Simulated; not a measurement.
**SnSe$_{2}$: geometry relaxation**

SnSe$_{2}$ (P-3m1, 3 atoms in the cell), computed with DFT PBE+D3(BJ), scalar-relativistic, plane waves, PAW, no spin polarisation.

The structure derives from an entry of the Crystallography Open Database.

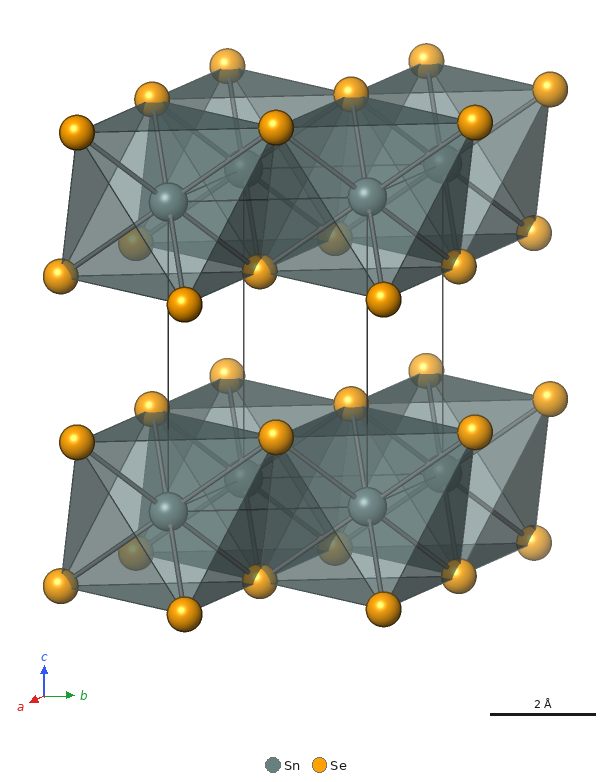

*The input geometry (polyhedral view of the cell of the calculation, seen slightly off an axis; polyhedra are completed across the faces of the cell).*

Results in brief:

- outcome: converged
- space group (tolerance 0.01 Å): P-3m1 (164)
- electrons treated: 46
- free energy: −16964.4228 eV
- Fermi energy: 8.585 eV
- gap on the k-point mesh: 0.35 eV
- pressure: 0.01 GPa
- final volume: 76.73 Å³
- largest force (length of the vector) at the end: under 0.001 eV/Å
- final cell: a = 3.839 Å, b = 3.839 Å, c = 6.012 Å, α = 90.00°, β = 90.00°, γ = 120.00°
- hardware: 4 threads of Arm Neoverse V1, 24 GiB of memory available, shared host
- wall time: 6.9 s (CPU time 26 s)
- peak memory: 0.51 GiB

Input:
```yaml
crystal:
  lattice:
    - [3.8390485961, 0.0, 0.0]
    - [-1.919524298, 3.3247136106, 0.0]
    - [0.0, 0.0, 6.0116310835]
  atoms:
    - { symbol: Sn, position: [0.0, 0.0, 0.0] }
    - { symbol: Se, position: [0.3333333333, 0.6666666667, 0.2651529972] }
    - { symbol: Se, position: [0.6666666667, 0.3333333333, 0.7348470028] }
basis:
  ecutwfc: 420
kpoints:
  mp_grid: { grid: [12, 12, 6] }
hamiltonian:
  xc: pbe
  dispersion: d3bj
scf:
  occupations: { method: gaussian, width: 0.02 }
output:
  forces: true
  stress: true
  eigenvalues: true
  write_density: true
  write_potential: true
  elf: true
  volumetric_format: npy
relax:
  adjacent_minimum: "off"
  f_tol: 0.005
  max_steps: 80
  cell: { stress_tol: 0.05 }
```

Launched with:
```bash
dft run input.yaml --threads 4 --pin off --max-ram 10240MiB --backend cpu --events-out ev --progress --plain --runs-dir out
```

The program's output:
```
Engine: dft, aarch64-unknown-linux-gnu
Pseudopotentials: kind: paw
Pseudopotential: Sn, paw, valence charge 14, recommended cutoff 420 eV (normal), Sn.paw
Pseudopotential: Se, paw, valence charge 16, recommended cutoff 420 eV (normal), Se.paw
Functional definition: PBE
  parameter kappa = 0.804
  parameter beta = 0.06672455060314922
  exchange = pbe_x(kappa = kappa, mu = beta*pi^2/3)
  correlation = pbe_c(beta = beta)
Crystal: 3 atoms, lattice volume = 76.731 Å³
Basis set: ecut = 420 eV, 1485 PW (Γ), exchange–correlation on 54×54×90 points (8 copies of the dense FFT grid, shifted against one another)
Bands: 28, of which v1, the nominal top of the filled ones, is band 23 counted from 1 (22 counted from 0)
Symmetry: 12 space group operations
Space group: P-3m1 (ITA 164), of the structure as read, at distance tolerance 4.2e-5 Å
k-points: 100 of 864
Non-local potential: Sn, projectors of the file, l = 0: 2, l = 1: 2, l = 2: 2, l = 3: 2
Non-local potential: Se, projectors of the file, l = 0: 2, l = 1: 2, l = 2: 3, l = 3: 1
PAW form: soft (Blöchl's): semilocal exchange-correlation on the pseudo side does not see the compensation charge
PAW one-centre angular grid: Sn, 590 points (default); XC on 64 Gauss nodes
PAW one-centre angular grid: Se, 590 points (default); XC on 64 Gauss nodes
Initial density: superposition of atomic densities (neutral atoms: chi_scale 0, normalization atom), corrected by the library's trained network
Initial wavefunctions: pseudopotential atomic-orbital guess
Functional: x = pbe(κ = 0.804, μ = 0.2195149727645171), c = pbe(β = 0.06672455060314922)
SCF iter   1: F=—  HF=-16964.423820 eV  |F-HF|=—  |Δ(HF+E_count)|=         —  Δρ=1.70e-3  dr2=2.83e-3  ethr=1.77e-3  ⟨swp⟩=6.9  Hψ=12670  notcnv=0
preconditioner: auto → Resta (q_TF=auto, 2.505 Å⁻¹)  ε∞=2.8  [insulator: Δε(μ)=0.368 eV  Ē_g=16.018 eV  σ=0.020 eV  W_gap=1.00  n_scr=22 (ndim 8)  ℏωp=21.6 eV  f_vac=0.043  D(μ)=0.00/eV (n_scr^D=0)  ε∞_Penn≈2.8]
SCF iter   2: F=—  HF=-16964.422649 eV  |F-HF|=—  |Δ(HF+E_count)|=   1.17e-3  Δρ=7.52e-4  dr2=3.23e-4  ethr=6.16e-6  ⟨swp⟩=2.2  Hψ=6046  notcnv=0  defer=100
SCF iter   3: F=—  HF=-16964.422729 eV  |F-HF|=—  |Δ(HF+E_count)|=   8.06e-5  Δρ=3.62e-4  dr2=6.68e-5  ethr=7.02e-7  ⟨swp⟩=2.0  Hψ=4995  notcnv=0  defer=100
SCF iter   4: F=—  HF=-16964.422774 eV  |F-HF|=—  |Δ(HF+E_count)|=   4.50e-5  Δρ=9.86e-5  dr2=5.58e-6  ethr=1.45e-7  ⟨swp⟩=2.0  Hψ=3490  notcnv=0  defer=100
SCF iter   5: F=—  HF=-16964.422779 eV  |F-HF|=—  |Δ(HF+E_count)|=   5.07e-6  Δρ=2.13e-5  dr2=4.42e-7  ethr=1.21e-8  ⟨swp⟩=2.1  Hψ=3692  notcnv=0  defer=100
SCF iter   6: F=-16964.422780 eV  HF=-16964.422780 eV  |F-HF|=5.87e-8  |Δ(HF+E_count)|=   5.32e-7  Δρ=6.84e-6  dr2=4.75e-8  ethr=2.17e-10  ⟨swp⟩=12.6  Hψ=22329  notcnv=0
SCF 1 converged in 6 iterations: F = -16964.422780 eV  dr2 = 4.75e-8
  Residual-converged pass: ⟨swp⟩=1.0  Hψ=3202  notcnv=0  max |occ|·‖R‖ = 7.0e-9 eV (tolerance 1.0e-8 eV)  dr2=4.75e-8  dr2_onsite=1.83e-8  max |Δocc| = 3.5e-44
  greatest PAW one-centre occupation: 1.000 electrons in one spin orbital (limit 2), on the Se atom at site 2 (counted from 0), in its partial waves of l = 2
relax step   1: F+E_penalty+E_count = -16964.42277997 eV  Δ(F+E_penalty+E_count) = +0.000e0 eV  max|allowed force component| = 4.132e-4 eV/Å  Δτ_max = 0.0000 Å  P = +0.006 GPa  Ω = 76.731 Å³  (6 SCF iters, dr2 threshold 1.00e-7 eV, accepted)
Initial density: handed on by an earlier stage of this run
Initial wavefunctions: pseudopotential atomic-orbital guess (no wavefunctions were taken with the density)
iter 1 solved again at ethr=1.20e-7 eV; its pass at ethr=3.10e-3 eV (dr2=5.51e-5 eV) is discarded
SCF iter   1: F=—  HF=-16964.422776 eV  |F-HF|=—  |Δ(HF+E_count)|=         —  Δρ=6.86e-6  dr2=4.82e-8  ethr=1.20e-7  ⟨swp⟩=3.1  Hψ=20167  notcnv=0
preconditioner: auto → Resta (q_TF=auto, 2.505 Å⁻¹)  ε∞=2.8  [insulator: Δε(μ)=0.350 eV  Ē_g=16.037 eV  σ=0.020 eV  W_gap=1.00  n_scr=22 (ndim 8)  ℏωp=21.6 eV  f_vac=0.045  D(μ)=0.00/eV (n_scr^D=0)  ε∞_Penn≈2.8]
SCF iter   2: F=—  HF=-16964.422780 eV  |F-HF|=—  |Δ(HF+E_count)|=   3.59e-6  Δρ=4.47e-6  dr2=1.71e-8  ethr=1.05e-10  ⟨swp⟩=2.3  Hψ=5088  notcnv=0
SCF iter   3: F=—  HF=-16964.422780 eV  |F-HF|=—  |Δ(HF+E_count)|=   3.65e-8  Δρ=1.95e-6  dr2=4.37e-9  ethr=3.71e-11  ⟨swp⟩=2.0  Hψ=3545  notcnv=0
SCF iter   4: F=—  HF=-16964.422780 eV  |F-HF|=—  |Δ(HF+E_count)|=   1.14e-8  Δρ=3.44e-7  dr2=7.40e-11  ethr=9.51e-12  ⟨swp⟩=2.0  Hψ=3600  notcnv=0
SCF iter   5: F=-16964.422780 eV  HF=-16964.422780 eV  |F-HF|=7.28e-12  |Δ(HF+E_count)|=  1.89e-10  Δρ=6.89e-8  dr2=7.04e-12  ethr=1.00e-12  ⟨swp⟩=6.0  Hψ=12712  notcnv=0
SCF 2 converged in 5 iterations: F = -16964.422780 eV  dr2 = 7.04e-12
relax step   2: F+E_penalty+E_count = -16964.42278000 eV  Δ(F+E_penalty+E_count) = -3.116e-8 eV  max|allowed force component| = 4.494e-4 eV/Å  Δτ_max = 0.0000 Å  P = +0.006 GPa  Ω = 76.731 Å³  stress off target by 1.42e-2 GPa  SCF on the basis re-selected at this cell (its energy is not comparable with the rows above)  (5 SCF iters)
```

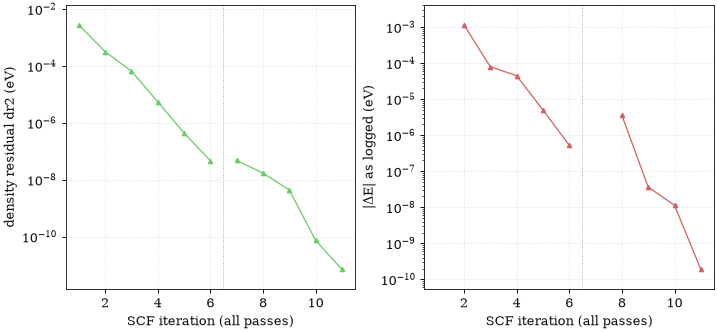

*Convergence of the self-consistent field: density residual dr2 and size of the energy change against the SCF iteration. The dotted lines part the SCF passes of the relaxation: geometry steps, rejected trials and re-solves on a re-selected basis.*

The passes take 6 and 5 iterations.

```
basis re-selected at this cell: Δ(F+E_penalty+E_count) = -3.116e-8 eV, ΔP = -0.000 GPa vs the last step (what re-selecting the basis moved, of the pressure what is left beyond the Pulay correction that the steps carried, after the strain that the cell walked since its last selection, with what the two solves' SCF thresholds leave and, on support functions, any second-order correction that the steps lacked; it is no measure of the basis error at this ecutwfc). This SCF's stress stands 1.42e-2 GPa from its target on what of the cell is left free (relax.cell.stress_tol is 5.00e-2 GPa) and its largest allowed force component is 4.49e-4 eV/Å (relax.f_tol is 5.00e-3 eV/Å): within both
SCF converged after 5 iterations
Free energy (F): -16964.422780 eV
Harris-Foulkes:  -16964.422780 eV  (|F-HF|=7.28e-12)
Internal energy: -16964.422780 eV  (E = F + TS)
E sigma→0 (E₀):  -16964.422780 eV
Fermi energy:    8.585089 eV
--- Per-component energies (eV) ---
  E_band       = -851.939860
  E_kinetic    = 424.413308
  E_local      = -5861.596795  (includes V_loc(G=0)·N_el)
  E_nonlocal   = -1222.348392
  E_hartree    = 3011.741108
  E_xc         = -589.720775
  E_vxc        = -291.168750  (∫ρ·V_xc dr)
  E_paw        = -7963.602565  (= ΣΔE_a)
  E_vpaw       = 75.279809  (= ΣTr[D̂ρ^β])
  E_aug_tail   = -0.001203  (compensation charges beyond the density's cutoff)
  E_ewald      = -4762.215425
  E_disp       = -1.092042  (pairwise vdW)
  E_smearing   = -0.000000  (= −TS)
  E_closure    = -0.000000  (closes the sum)
  Σ components = -16964.422780   (vs F -16964.422780, Δ=0.00e0)
--- Forces (eV/Å), atoms counted from 1 ---
  atom   1  Sn    -0.00000000     0.00000000     0.00000000
  atom   2  Se    -0.00000000     0.00000000    -0.00044944
  atom   3  Se     0.00000000    -0.00000000     0.00044944
  max |Σ_I F_I| component: 9.25e-18 eV/Å
--- Stress (GPa, compression-positive) ---
        0.014207       0.000000       0.000000
        0.000000       0.014207      -0.000000
        0.000000      -0.000000      -0.010889
  P = ⅓ Tr σ = 0.0058 GPa (0.058 kbar)
--- Band table (eV; the first three rows and the last of 100) ---
  k-point 0: bands = ["-38.6021", "-38.6021", "-38.6021", "-38.6021", "-38.5820", "-38.5820", "-38.5812", "-38.5812", "-38.5737", "-38.5735", "-13.0031", "-13.0031", "-12.9697", "-12.9583", "-12.9583", "-5.5465", "-3.8483", "1.9005", "7.6732", "7.6732", "7.8389", "7.8389", "8.2683", "9.0993", "11.3170", "12.8803", "12.8803", "16.4725"]
  k-point 1: bands = ["-38.6021", "-38.6021", "-38.6021", "-38.6021", "-38.5819", "-38.5819", "-38.5813", "-38.5813", "-38.5737", "-38.5735", "-13.0031", "-13.0031", "-12.9696", "-12.9583", "-12.9583", "-5.4895", "-3.9668", "2.1317", "7.4705", "7.6055", "7.6055", "7.9295", "7.9295", "9.7546", "11.3136", "12.7789", "12.7789", "16.4209"]
  k-point 2: bands = ["-38.6021", "-38.6021", "-38.6021", "-38.6021", "-38.5818", "-38.5818", "-38.5814", "-38.5814", "-38.5736", "-38.5735", "-13.0031", "-13.0031", "-12.9695", "-12.9583", "-12.9583", "-5.3473", "-4.2240", "2.6695", "6.4472", "7.5328", "7.5328", "8.0496", "8.0496", "10.4537", "11.2648", "12.5878", "12.5878", "15.9837"]
  k-point 99: bands = ["-38.6018", "-38.6018", "-38.6018", "-38.6018", "-38.5819", "-38.5817", "-38.5817", "-38.5815", "-38.5733", "-38.5733", "-13.0167", "-13.0167", "-12.9586", "-12.9586", "-12.9406", "-3.5578", "-3.5578", "1.0830", "4.0715", "4.0715", "4.5389", "7.9785", "7.9785", "10.5904", "12.5768", "12.5768", "14.0593", "16.5233"]
--- Relaxed structure (1 steps of the walk, 1 accepted, 1 SCFs on fresh bases) ---
  F+E_penalty+E_count = -16964.42278000 eV   max|allowed force component| = 4.494e-4 eV/Å   (the final SCF, on the basis selected at the relaxed cell)
  cell:  # Å, volume = 76.7309 Å³
    - [3.8390485961083227, -2.88674836948381e-11, 0.0]
    - [-1.9195242980291614, 3.324713610607226, 0.0]
    - [0.0, 0.0, 6.0116310835]
  atoms:
    - { symbol: Sn, position: [0.0, 0.0, 0.0] }
    - { symbol: Se, position: [0.3333333333333333, 0.6666666666666667, 0.2651529972] }
    - { symbol: Se, position: [0.6666666666666666, 0.33333333333333337, 0.7348470028] }
```

Trajectory as extended XYZ (Å, eV, eV/Å), 2 frames, from step=1 to step=2:
```
3
Lattice="3.8390 0.0000 0.0000 -1.9195 3.3247 0.0000 0.0000 0.0000 6.0116" Properties=species:S:1:pos:R:3:forces:R:3 step=1 energy=-16964.42278 pressure_GPa=0.01
Sn    0.0000    0.0000    0.0000    0.0000   0.0000   0.0000
Se    0.0000    2.2165    1.5940    0.0000   0.0000  -0.0004
Se    1.9195    1.1082    4.4176    0.0000   0.0000   0.0004
3
Lattice="3.8390 0.0000 0.0000 -1.9195 3.3247 0.0000 0.0000 0.0000 6.0116" Properties=species:S:1:pos:R:3:forces:R:3 step=2 energy=-16964.42278 pressure_GPa=0.01
Sn    0.0000    0.0000    0.0000    0.0000   0.0000   0.0000
Se    0.0000    2.2165    1.5940    0.0000   0.0000  -0.0004
Se    1.9195    1.1082    4.4176    0.0000   0.0000   0.0004
```

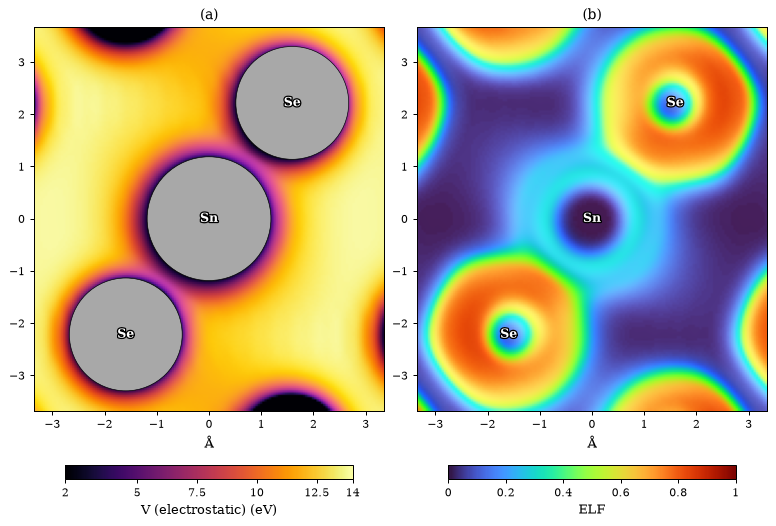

*(a) electrostatic potential energy of an electron; (b) electron localisation function on the (110) plane of the conventional cell. Grey discs, where drawn, cover atomic cores.*

Sn–Se (2.73 Å): the ELF is about 0.60 at the midpoint. Outside the cores the potential energy rises away from the atoms and is highest about 2.6 Å from the nearest atoms; outside the discs it spans about 11 eV, and its zero is arbitrary. The fields are those of the smooth PAW valence density.

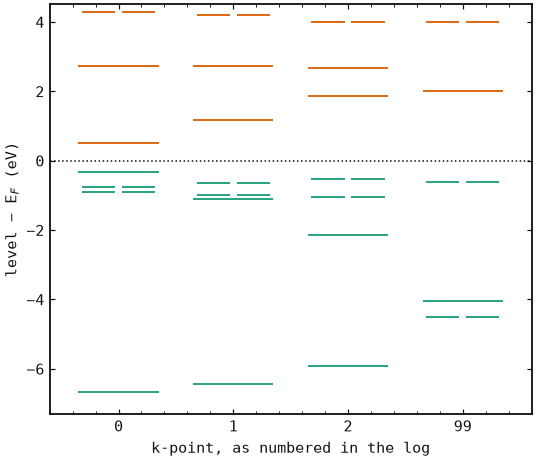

*Kohn–Sham levels near the Fermi level (dotted) at the few k-points that the log prints; levels within 0.02 eV of each other stand side by side.*

Among these points the highest filled and lowest empty levels are 0.83 eV apart; the gap on the full mesh, 0.35 eV, has an edge at a point that isn't printed.
